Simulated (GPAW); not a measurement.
# Au (Gold) (Fm-3m) in GPAW: further runs, part 2 of 2

GPAW 26.7.0.

## Step 4: Band structure, LDA

The input, run.py:

```python
from ase.dft.bandgap import bandgap
from ase.io import read, write
from ase.units import Bohr, GPa
from gpaw import GPAW, PW
from gpaw.elf import elf_from_dft_calculation

atoms = read('POSCAR')

calc = GPAW(mode=PW(600),
            xc='LDA',
            kpts={'size': (11, 11, 11), 'gamma': True},
            occupations={'name': 'fermi-dirac', 'width': 0.05},
            nbands=14,
            convergence={'density': 1e-05, 'energy': 1e-05},
            maxiter=150,
            txt='gpaw.txt')
atoms.calc = calc
energy = atoms.get_potential_energy()
forces = atoms.get_forces()
stress = atoms.get_stress()
calc.write('gs.gpw')
write('result.traj', atoms)
print(f'Energy: {energy:.6f} eV')
print('Forces (eV/A):')
print(forces.round(4))
print('Stress (GPa):', (stress / GPa).round(3))
print('Fermi level:', round(calc.get_fermi_level(), 4), 'eV')
print(f'Gap: {bandgap(calc)[0]:.4f} eV, direct: {bandgap(calc, direct=True)[0]:.4f} eV')

# fields on the real-space grid
write('density.cube', atoms, data=calc.get_pseudo_density() * Bohr**3)
write('potential.cube', atoms, data=calc.get_electrostatic_potential())
write('elf.cube', atoms, data=elf_from_dft_calculation(calc).data)

path = atoms.cell.bandpath('GXWKGLUWLK,UX', npoints=60, eps=1e-4)
bs_calc = calc.fixed_density(kpts=path, symmetry='off', nbands=21,
                             convergence={'bands': 'CBM+6.0', 'eigenstates': 1e-6}, txt='bands.txt')
bs = bs_calc.band_structure()
bs.write('bs.json')
print(f'Gap on the path: {bandgap(bs_calc)[0]:.4f} eV')
```

The input, POSCAR:

```
Au
1.0
    0.0000000000      2.0350000000      2.0350000000
    2.0350000000      0.0000000000      2.0350000000
    2.0350000000      2.0350000000      0.0000000000
Au
1
Direct
    0.0000000000      0.0000000000      0.0000000000
```

Potentials or basis: the program's PAW data sets (release 1.2.1) made for this functional, pw.

Launch:

```sh
OMP_NUM_THREADS=1 python run.py
```

gpaw.txt:

```text
__  _  _
 | _ |_)|_||  |
 |__||  | ||/\| - 26.7.0

Input parameters:
  mode=PW(ecut=600.0),
  convergence={'density': 1e-05, 'energy': 1e-05},
  kpts=MonkhorstPack(size=(11, 11, 11), gamma=True),
  maxiter=150,
  nbands=14,
  occupations=Occupations(name='fermi-dirac', width=0.05),
  xc=XC(name='LDA')

Diagonalizing LCAO Hamiltonian
Converting LCAO to pw mode

       Au

Atoms  # Å, Bohr magnetons
|   | symbol |        x |        y |        z |    initial magnetic moments |
|---|--------|----------|----------|----------|-----------------------------|
| 0 |     Au | 0.000000 | 0.000000 | 0.000000 | ( 0.0000,  0.0000,  0.0000) |

Unit cell  # Å
| periodic |        x |        y |        z |  lengths |    angles |
|----------|----------|----------|----------|----------|-----------|
|      yes | 0.000000 | 2.035000 | 2.035000 | 2.877925 | 60.000000 |
|      yes | 2.035000 | 0.000000 | 2.035000 | 2.877925 | 60.000000 |
|      yes | 2.035000 | 2.035000 | 0.000000 | 2.877925 | 60.000000 |

Number of symmetries: 48
Symmetry operations  # r_c * U_cc + t_c -> r_c
|    | kind |            matrix            |
|----|------|------------------------------|
|  0 |  σ   |  1, 0, 0,  1, 0,-1,  1,-1, 0 |
|  1 |  C2  |  1, 0, 0,  1,-1, 0,  1, 0,-1 |
|  2 |  E   |  1, 0, 0,  0, 1, 0,  0, 0, 1 |
|  3 |  σ   |  1, 0, 0,  0, 0, 1,  0, 1, 0 |
|  4 |  C4  |  1, 0,-1,  1, 0, 0,  1,-1, 0 |
|  5 |  S6  |  1, 0,-1,  1,-1, 0,  1, 0, 0 |
|  6 |  σ   |  1, 0,-1,  0, 1,-1,  0, 0,-1 |
|  7 |  C3  |  1, 0,-1,  0, 0,-1,  0, 1,-1 |
|  8 |  S6  |  1,-1, 0,  1, 0, 0,  1, 0,-1 |
|  9 |  C4  |  1,-1, 0,  1, 0,-1,  1, 0, 0 |
| 10 |  C3  |  1,-1, 0,  0,-1, 1,  0,-1, 0 |
| 11 |  σ   |  1,-1, 0,  0,-1, 0,  0,-1, 1 |
| 12 |  σ   |  0, 1, 0,  1, 0, 0,  0, 0, 1 |
| 13 |  C4  |  0, 1, 0,  0, 1,-1, -1, 1, 0 |
| 14 |  C3  |  0, 1, 0,  0, 0, 1,  1, 0, 0 |
| 15 |  S6  |  0, 1, 0, -1, 1, 0,  0, 1,-1 |
| 16 |  C2  |  0, 1,-1,  1, 0,-1,  0, 0,-1 |
| 17 |  σ   |  0, 1,-1,  0, 1, 0, -1, 1, 0 |
| 18 |  S4  |  0, 1,-1,  0, 0,-1,  1, 0,-1 |
| 19 |  C4  |  0, 1,-1, -1, 1, 0,  0, 1, 0 |
| 20 |  C3  |  0, 0, 1,  1, 0, 0,  0, 1, 0 |
| 21 |  σ   |  0, 0, 1,  0, 1, 0,  1, 0, 0 |
| 22 |  S6  |  0, 0, 1,  0,-1, 1, -1, 0, 1 |
| 23 |  C4  |  0, 0, 1, -1, 0, 1,  0,-1, 1 |
| 24 |  S4  |  0, 0,-1,  1, 0,-1,  0, 1,-1 |
| 25 |  C3  |  0, 0,-1,  0, 1,-1,  1, 0,-1 |
| 26 |  C2  |  0, 0,-1,  0,-1, 0, -1, 0, 0 |
| 27 |  S6  |  0, 0,-1, -1, 0, 0,  0,-1, 0 |
| 28 |  S4  |  0,-1, 1,  1,-1, 0,  0,-1, 0 |
| 29 |  C4  |  0,-1, 1,  0, 0, 1, -1, 0, 1 |
| 30 |  C2  |  0,-1, 1,  0,-1, 0,  1,-1, 0 |
| 31 |  σ   |  0,-1, 1, -1, 0, 1,  0, 0, 1 |
| 32 |  C3  |  0,-1, 0,  1,-1, 0,  0,-1, 1 |
| 33 |  S6  |  0,-1, 0,  0, 0,-1, -1, 0, 0 |
| 34 |  S4  |  0,-1, 0,  0,-1, 1,  1,-1, 0 |
| 35 |  C2  |  0,-1, 0, -1, 0, 0,  0, 0,-1 |
| 36 |  C2  | -1, 1, 0,  0, 1, 0,  0, 1,-1 |
[... 79 lines left out ...]
    |    p |        |      26.323 |    1.323 |
    |    d |        |      20.082 |    1.323 |

    Using partial waves for Au as LCAO basis

Reference energy: -516313.572935  # eV

eigensolver:
  PPCG
  Converge bands: occupied
  niter=2

density mixing:
  MSR1-Mixer
  Pratt-step length: 0.05
  Maximum mixing coefficient: 0.75
  Old densities: 10
  SVD Regularization: 0.005
  Good broyden scale: 1.0
  Trust region scale: 1.0
  Backstep threshold: 4.0
  History deletion threshold: 6.0
  Fourier metric: weight=20.0, sigma=0.015

occupation numbers:
  Fermi-Dirac:
    width: 0.0500  # eV

poisson solver:
  ecut: 4800.0  # eV

xc functional:
  name: None

convergence criteria:
- Maximum integral of absolute [dens]ity change: 1e-05 electrons / valence electron
- Maximum [total energy] change in last 3 cyles: 1e-05 eV / valence electron
- Maximum integral of absolute [eigenst]ate change: 4e-08 eV^2 / valence electron
maximum number of iterations: 150

SCF iterations
|iter     | |      energy | eigst |  dens |
|---------|-|-------------|-------|-------|
|iter:   1| |   -4.732945 | -0.44 |       |
|iter:   2| |   -4.658528 | -2.85 | -1.07 |
|iter:   3| |   -4.381125 | -2.08 | -1.12 |
|iter:   4| |   -4.377271 | -4.55 | -2.09 |
|iter:   5| |   -4.375899 | -4.46 | -2.39 |
|iter:   6| |   -4.375899 | -7.32 | -3.90 |
|iter:   7| |   -4.375898c| -7.54c| -4.21 |
|iter:   8| |   -4.375898c| -9.01c| -5.28c|

Converged in 8 steps
Energy contributions relative to reference atoms: (reference = -516313.572935)

Energy contributions:
  Kinetic:          -7.170819
  Coulomb:           5.955939
  Zero:              0.142305
  External:          0.000000
  Xc:               -3.302596
  Entropy:          -0.001454
  Spinorbit:         0.000000
  ----------------------------
  Free energy:      -4.376625
  Extrapolated:     -4.375898

dipole moment: (-13.968786, -13.968786, -13.968786)  # |e|*Ang

Fermi level: 9.783
Eigenvalues  # (at kpt = [0.000, 0.000, 0.000])
| band index |      eig [eV] | occ [0-2] |
|------------|---------------|-----------|
|          0 |        -0.267 |     2.000 |
|          1 |         5.033 |     2.000 |
|          2 |         5.033 |     2.000 |
|          3 |         5.033 |     2.000 |
|          4 |         6.596 |     2.000 |
|          5 |         6.596 |     2.000 |
|          6 |        25.884 |     0.000 |
|          7 |        29.573 |     0.000 |
|          8 |        29.573 |     0.000 |
|          9 |        29.573 |     0.000 |
|         10 |        33.586 |     0.000 |
|         11 |        37.895 |     0.000 |
|         12 |        37.895 |     0.000 |
|         13 |        37.895 |     0.000 |

No gap
No difference between direct/indirect transitions

Forces  # eV/Ang
|        x |       y |       z |
|----------|---------|---------|
| -0.00000 | 0.00000 | 0.00000 |  # Au   0

Stress tensor  # eV/Ang^3
|         x |         y |         z |
|-----------|-----------|-----------|
| -0.002024 |  0.000000 |  0.000000 |
|  0.000000 | -0.002024 | -0.000000 |
|  0.000000 | -0.000000 | -0.002024 |

# Writing to gs.gpw (mode='')
```

stdout:

```text
Energy: -4.375898 eV
Forces (eV/A):
[[-0.  0.  0.]]
Stress (GPa): [-0.324 -0.324 -0.324 -0.     0.     0.   ]
Fermi level: 9.7831 eV
Gap: 0.0000 eV, direct: 0.0000 eV
Gap on the path: 0.0000 eV
```

Run time: 18 s. Hardware: 1 thread of Arm Neoverse V1, shared host; peak memory 0.16 GiB.

What came out:

```
Free energy             : -4.3766 eV
Pressure                : 0.3 GPa
Band gap along the path : none (metal or under the smearing width)
```

Levels at the corners of the path, in eV from the Fermi level:
```csv
point,band 3,band 4,band 5,band 6,band 7
Γ,-4.75,-4.75,-3.19,-3.19,16.10
X,-2.00,-1.62,-1.62,0.94,5.82
W,-5.23,-3.34,-1.62,4.82,6.34
K,-3.89,-2.89,-2.08,3.93,4.67
Γ,-4.75,-4.75,-3.19,-3.19,16.10
L,-4.79,-1.95,-1.95,-1.08,3.11
U,-3.89,-2.89,-2.08,3.93,4.67
W,-5.23,-3.34,-1.62,4.82,6.34
L,-4.79,-1.95,-1.95,-1.08,3.11
K,-3.89,-2.89,-2.08,3.93,4.67
U,-3.89,-2.89,-2.08,3.93,4.67
X,-2.00,-1.62,-1.62,0.94,5.82
```

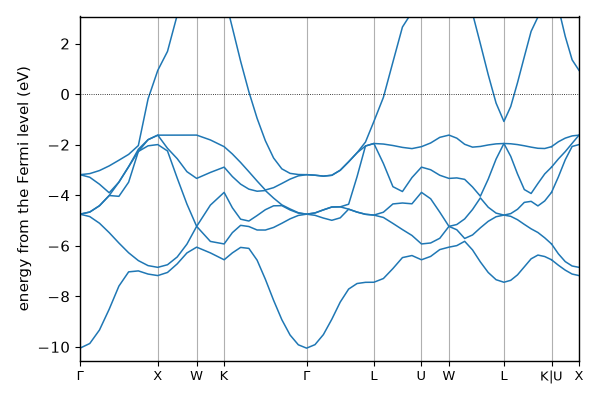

Bands along the path.

Axes a, b and c in the maps are those of the conventional cell.

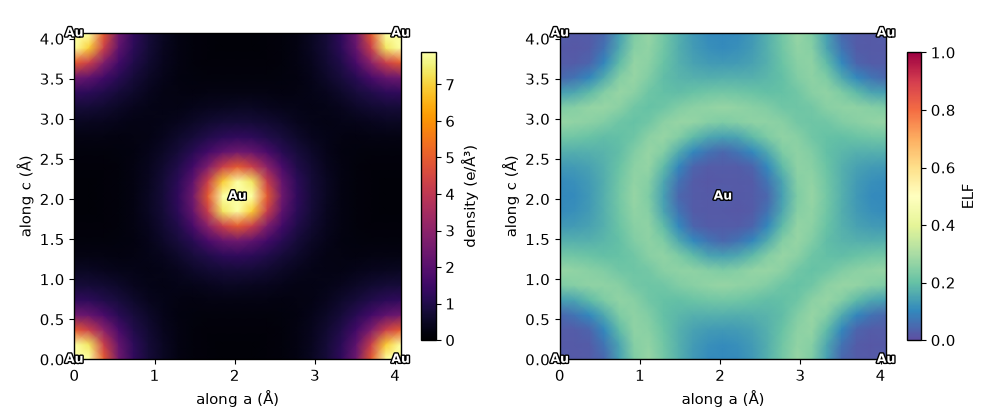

Density (left) and ELF (right) in the ac plane at y = 0.000 (fractional), which holds Au. Only atoms in the plane are labelled; the density scale stops at 7.88 e/Å³. Both are smooth PAW fields of the valence electrons: close to the nuclei they are not physical.

Caveat: spin-orbit coupling is left out, which moves the levels of the heavy elements.

## Step 5: Band structure, PBEsol

The input, run.py:

```python
from ase import Atoms
from ase.dft.bandgap import bandgap
from ase.io import write
from ase.units import GPa
from gpaw import GPAW, PW, setup_paths

setup_paths.insert(0, '.')

atoms = Atoms(['Au'],
              cell=[[0.0, 2.035, 2.035],
                    [2.035, 0.0, 2.035],
                    [2.035, 2.035, 0.0]],
              scaled_positions=[[0.0, 0.0, 0.0]],
              pbc=True)

calc = GPAW(mode=PW(600),
            xc='PBEsol',
            kpts={'size': (11, 11, 11), 'gamma': True},
            occupations={'name': 'fermi-dirac', 'width': 0.05},
            nbands=14,
            convergence={'density': 1e-05, 'energy': 1e-05},
            maxiter=150,
            txt='gpaw.txt')
atoms.calc = calc
energy = atoms.get_potential_energy()
forces = atoms.get_forces()
stress = atoms.get_stress()
calc.write('gs.gpw')
write('result.traj', atoms)
print(f'Energy: {energy:.6f} eV')
print('Forces (eV/A):')
print(forces.round(4))
print('Stress (GPa):', (stress / GPa).round(3))
print('Fermi level:', round(calc.get_fermi_level(), 4), 'eV')
print(f'Gap: {bandgap(calc)[0]:.4f} eV, direct: {bandgap(calc, direct=True)[0]:.4f} eV')

path = atoms.cell.bandpath('GXWKGLUWLK,UX', npoints=80, eps=1e-4)
bs_calc = calc.fixed_density(kpts=path, symmetry='off', nbands=21,
                             convergence={'bands': 'CBM+6.0', 'eigenstates': 1e-6}, txt='bands.txt')
bs = bs_calc.band_structure()
bs.write('bs.json')
print(f'Gap on the path: {bandgap(bs_calc)[0]:.4f} eV')
```

Potentials or basis: PAW data sets generated in the run's folder for this functional, pw.

Launch:

```sh
gpaw-setup -f PBEsol Au
OMP_NUM_THREADS=1 python run.py
```

gpaw.txt:

```text
__  _  _
 | _ |_)|_||  |
 |__||  | ||/\| - 26.7.0

Input parameters:
  mode=PW(ecut=600.0),
  convergence={'density': 1e-05, 'energy': 1e-05},
  kpts=MonkhorstPack(size=(11, 11, 11), gamma=True),
  maxiter=150,
  nbands=14,
  occupations=Occupations(name='fermi-dirac', width=0.05),
  xc=XC(name='PBEsol')

Diagonalizing LCAO Hamiltonian
Converting LCAO to pw mode

       Au

Atoms  # Å, Bohr magnetons
|   | symbol |        x |        y |        z |    initial magnetic moments |
|---|--------|----------|----------|----------|-----------------------------|
| 0 |     Au | 0.000000 | 0.000000 | 0.000000 | ( 0.0000,  0.0000,  0.0000) |

Unit cell  # Å
| periodic |        x |        y |        z |  lengths |    angles |
|----------|----------|----------|----------|----------|-----------|
|      yes | 0.000000 | 2.035000 | 2.035000 | 2.877925 | 60.000000 |
|      yes | 2.035000 | 0.000000 | 2.035000 | 2.877925 | 60.000000 |
|      yes | 2.035000 | 2.035000 | 0.000000 | 2.877925 | 60.000000 |

Number of symmetries: 48
Symmetry operations  # r_c * U_cc + t_c -> r_c
[... 174 lines left out ...]
  Kinetic:          -8.268531
  Coulomb:           6.919467
  Zero:              0.153763
  External:          0.000000
  Xc:               -2.640069
  Entropy:          -0.001654
  Spinorbit:         0.000000
  ----------------------------
  Free energy:      -3.837024
  Extrapolated:     -3.836197

dipole moment: (-13.941938, -13.941938, -13.941938)  # |e|*Ang

Fermi level: 9.964
Eigenvalues  # (at kpt = [0.000, 0.000, 0.000])
| band index |      eig [eV] | occ [0-2] |
|------------|---------------|-----------|
|          0 |        -0.057 |     2.000 |
|          1 |         5.220 |     2.000 |
|          2 |         5.220 |     2.000 |
|          3 |         5.220 |     2.000 |
|          4 |         6.774 |     2.000 |
|          5 |         6.774 |     2.000 |
|          6 |        25.779 |     0.000 |
|          7 |        29.603 |     0.000 |
|          8 |        29.603 |     0.000 |
|          9 |        29.603 |     0.000 |
|         10 |        33.575 |     0.000 |
|         11 |        38.016 |     0.000 |
|         12 |        38.016 |     0.000 |
|         13 |        38.016 |     0.000 |

No gap
No difference between direct/indirect transitions

Forces  # eV/Ang
|        x |       y |       z |
|----------|---------|---------|
| -0.00000 | 0.00000 | 0.00000 |  # Au   0

Stress tensor  # eV/Ang^3
|         x |         y |         z |
|-----------|-----------|-----------|
| -0.029118 | -0.000000 | -0.000000 |
| -0.000000 | -0.029118 | -0.000000 |
| -0.000000 | -0.000000 | -0.029118 |

# Writing to gs.gpw (mode='')
```

stdout:

```text
Energy: -3.836197 eV
Forces (eV/A):
[[-0.  0.  0.]]
Stress (GPa): [-4.665 -4.665 -4.665 -0.    -0.    -0.   ]
Fermi level: 9.9645 eV
Gap: 0.0000 eV, direct: 0.0000 eV
Gap on the path: 0.0000 eV
```

Wall time 24 s (1 thread of Arm Neoverse V1, shared host); peak memory 0.17 GiB.

Results:

```yaml
Free_energy: -3.8370 eV
Pressure: 4.7 GPa
Band_gap_along_the_path: none (metal or under the smearing width)
```

Levels at the corners of the path, in eV from the Fermi level:
```tsv
point	band 3	band 4	band 5	band 6	band 7
Γ	-4.74	-4.74	-3.19	-3.19	15.81
X	-2.01	-1.63	-1.63	0.94	5.89
W	-5.23	-3.34	-1.63	4.90	6.34
K	-3.89	-2.90	-2.08	3.99	4.67
Γ	-4.74	-4.74	-3.19	-3.19	15.81
L	-4.78	-1.96	-1.96	-1.10	3.16
U	-3.89	-2.90	-2.08	3.99	4.67
W	-5.23	-3.34	-1.63	4.90	6.34
L	-4.78	-1.96	-1.96	-1.10	3.16
K	-3.89	-2.90	-2.08	3.99	4.67
U	-3.89	-2.90	-2.08	3.99	4.67
X	-2.01	-1.63	-1.63	0.94	5.89
```

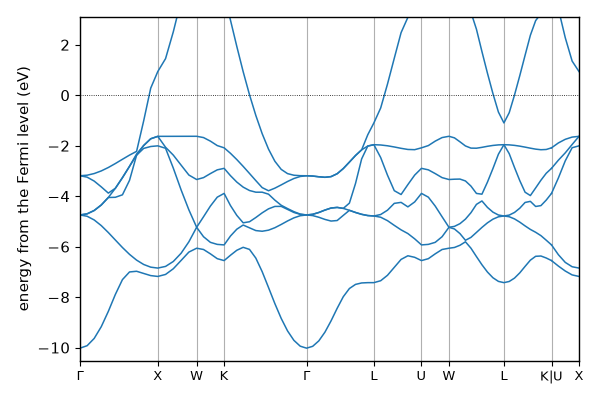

Bands along the path.

Caveat: spin-orbit coupling is left out, which moves the levels of the heavy elements.

## Step 6: Summary

```csv
level,potentials or basis,spin,k mesh,band points,spin axis theta (degrees),spin axis phi (degrees),soc after scf,pressure (GPa)
PBE,"GPAW PAW data sets (gpaw-data 1.2.1), pw",off,11 × 11 × 11,100,-,-,-,13.3
PBE,"GPAW PAW data sets (gpaw-data 1.2.1), pw","SOC, no magnetisation",8 × 8 × 8,80,0,0,second variation,14.4
LDA,"the program's PAW data sets (release 1.2.1) made for this functional, pw",off,11 × 11 × 11,60,-,-,-,0.3
PBEsol,"PAW data sets generated in the run's folder for this functional, pw",off,11 × 11 × 11,80,-,-,-,4.7
```

Alike in all rows: task band structure; cell as given; cutoff (eV) 600; smearing fermi-dirac 0.05 eV.

Caveats: spin-orbit coupling is left out, which moves the levels of the heavy elements (some runs); spin-orbit coupling was added after a scalar SCF, so levels and gaps hold it while energy, forces, pressure and moments don't (some runs); this program's spin-orbit splittings come out too wide for heavy elements (some runs).

Absolute energies hang on the potentials; compare differences alone.
